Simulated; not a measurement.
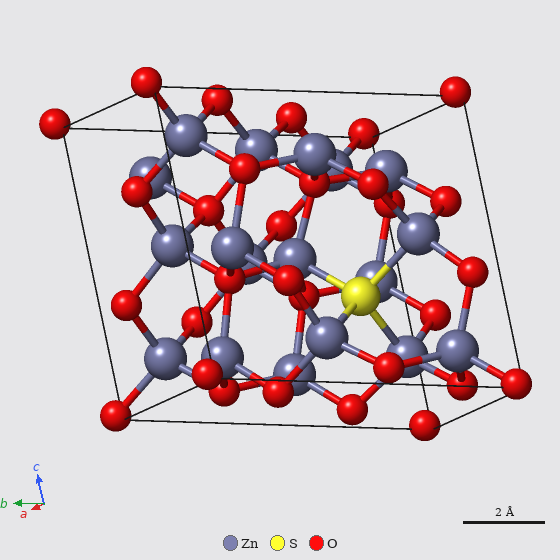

This ball-and-stick model is shown from a general direction. The wireframe shows the supercell. The host is ZnO, in a cell of 36 sites, and the cell is neutral.

> Identify the point defect.

Sulfur on an oxygen site (a substitutional impurity). It is bonded to four Zn in a tetrahedral arrangement at about 2.2 Å.

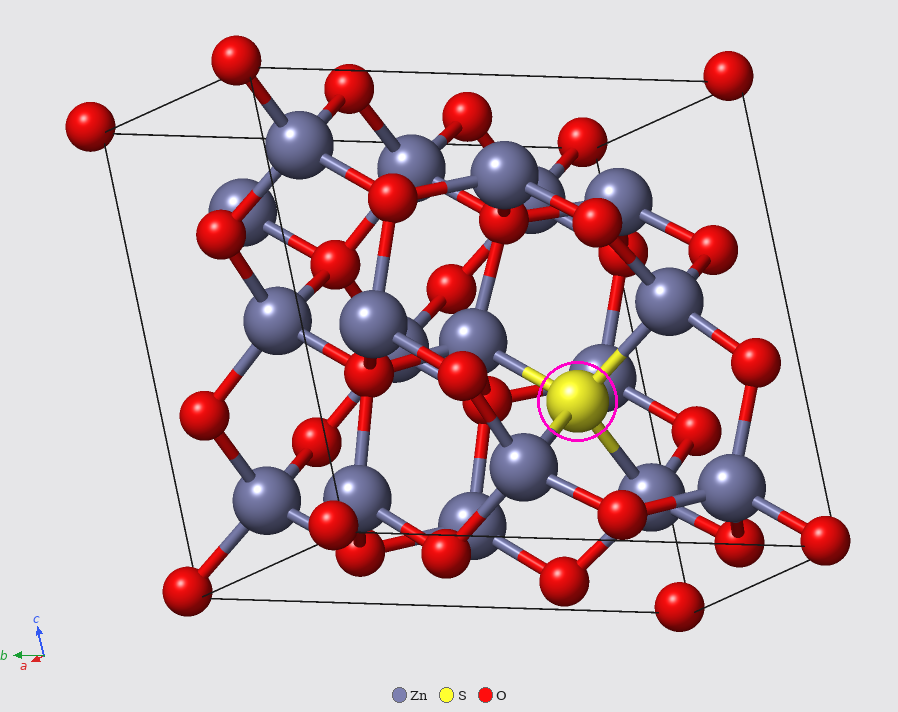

The same cell with a ring at the defect's site.

The atoms were relaxed in the host's cell with DFT PBE, scalar-relativistic, plane waves, PAW.

The PBE relaxation behind this (36 atoms in its input) took 32 s of wall time on 8 threads of Arm Neoverse V1, with a peak memory of 1.2 GiB. The machine was shared, so the time is rough. The program was a development build.
